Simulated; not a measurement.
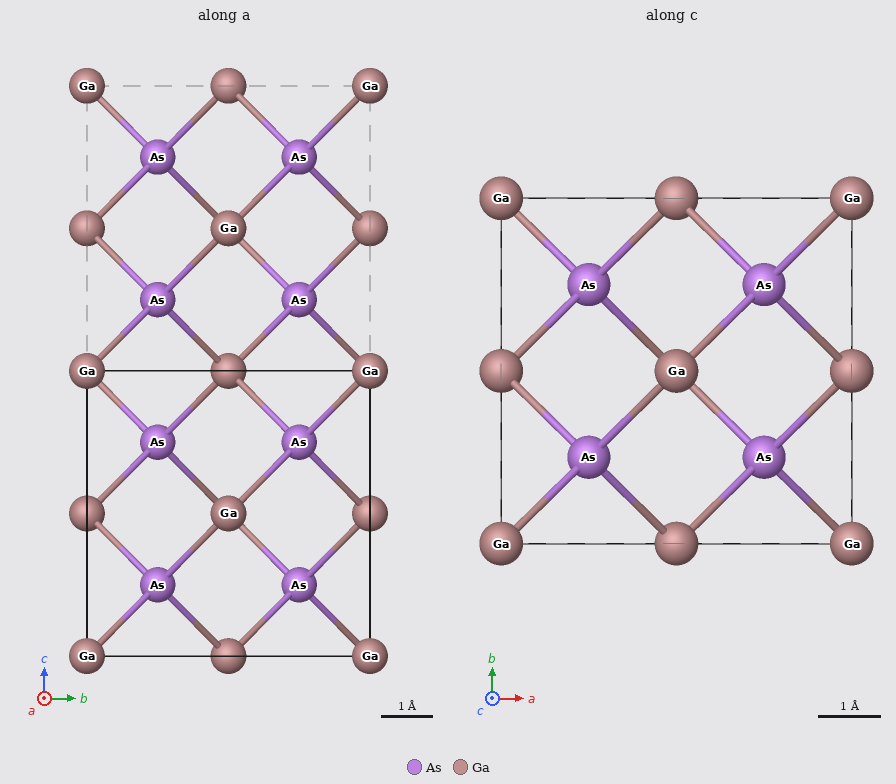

Drawn in the ball-and-stick manner and seen along the a axis and along the c axis. The solid box is one drawn cell (a repeat of the simulation cell), and 1×1×2 cells are shown.

GaAs, a = 5.70 Å, b = 5.61 Å, c = 5.65 Å, α = 90.00°, β = 90.00°, γ = 90.00°.

Setup: unnamed code, DFT PBEsol, scalar-relativistic, plane waves, PAW; plane waves up to 420 eV, k-points about 0.19 Å⁻¹ apart, Gaussian smearing of 0.05 eV, no spin polarisation.

Question: What does the calculation say: metal or gapped?

Answer: A semiconductor at this level, with a gap of 0.40 eV on the k-mesh (the true edges may lie between mesh points, so the gap can be somewhat smaller).

Question: How far is the cell from zero pressure?

Answer: The computed pressure is 0.2 GPa (compressed: it would expand).

Source of the structure: a structure as deposited in the Crystallography Open Database. The cell was then strained or its atoms displaced on purpose. It was run through an electronic-structure code as a DFT input.

Cost: the PBEsol single point behind this (2 atoms in its input) needed 4.3 s of wall time on one thread (processor not recorded). The program was a development build.
